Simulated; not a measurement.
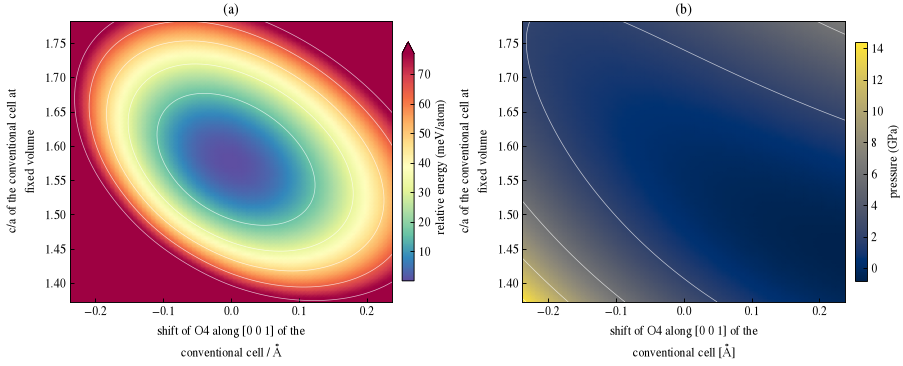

MgZnO2 (P3m1, No. 156; 4 atoms in the cell). 
- The energy is mapped over a free internal coordinate and the cell.
- First axis: shift of O4 along [0 0 1] of the conventional cell, Cartesian (0 0 1), its symmetry partners moved as symmetry demands (measured in the relaxed cell). Second axis: c/a of the conventional cell at fixed volume.
- Nothing is relaxed (all other coordinates fixed).
- The grid has 7 × 7 points.
- Points are written as (first, second).
- Energies: meV/atom, counted from the lowest grid point.
- All numbers below come from DFT PBE, scalar-relativistic, plane waves, PAW. Settings: cutoff 520 eV, k-mesh 9×9×6 in the order of the run's cell vectors, gaussian smearing 0.05 eV, no spin polarisation.

Panel (a) is the energy; panel (b) is the computed pressure, in GPa.

Drawn: a smooth colour map with a few white contour lines, one colour for all values above the top of the scale. Between grid points the surface is interpolated.

Question: How does the pressure vary over the map, and what is it at the lowest grid point?

Answer: It runs from −0.8 GPa at (0.238 Å, 1.441) to 14.4 GPa at (−0.238 Å, 1.372). At the lowest grid point, (0.000 Å, 1.577), it is 0.0 GPa.

| second ↓, first → | −0.238 | −0.159 | −0.079 | 0.000 | 0.079 | 0.159 | 0.238 |
| --- | --- | --- | --- | --- | --- | --- | --- |
| 1.783 | 2.1 | 1.8 | 2.1 | 2.9 | 4.1 | 5.4 | 6.7 |
| 1.714 | 2.2 | 1.3 | 1.1 | 1.5 | 2.3 | 3.2 | 4.3 |
| 1.646 | 2.8 | 1.3 | 0.6 | 0.5 | 0.8 | 1.5 | 2.2 |
| 1.577 | 4.2 | 1.9 | 0.6 | 0.0 | −0.1 | 0.1 | 0.6 |
| 1.509 | 6.4 | 3.3 | 1.3 | 0.2 | −0.4 | −0.6 | −0.5 |
| 1.441 | 9.7 | 5.7 | 3.0 | 1.1 | 0.0 | −0.6 | −0.8 |
| 1.372 | 14.4 | 9.4 | 5.7 | 3.2 | 1.4 | 0.3 | −0.3 |

The run behind this (4 atoms in its input) needed 11 min on one thread of AMD EPYC 7R43 (Zen 3). The command was `dft run input.yaml --threads 1 --pin off --max-ram 2048MiB --backend cpu --events-out ev --progress --plain --runs-dir out`. The host was shared, so the time is rough. The program was a development build.
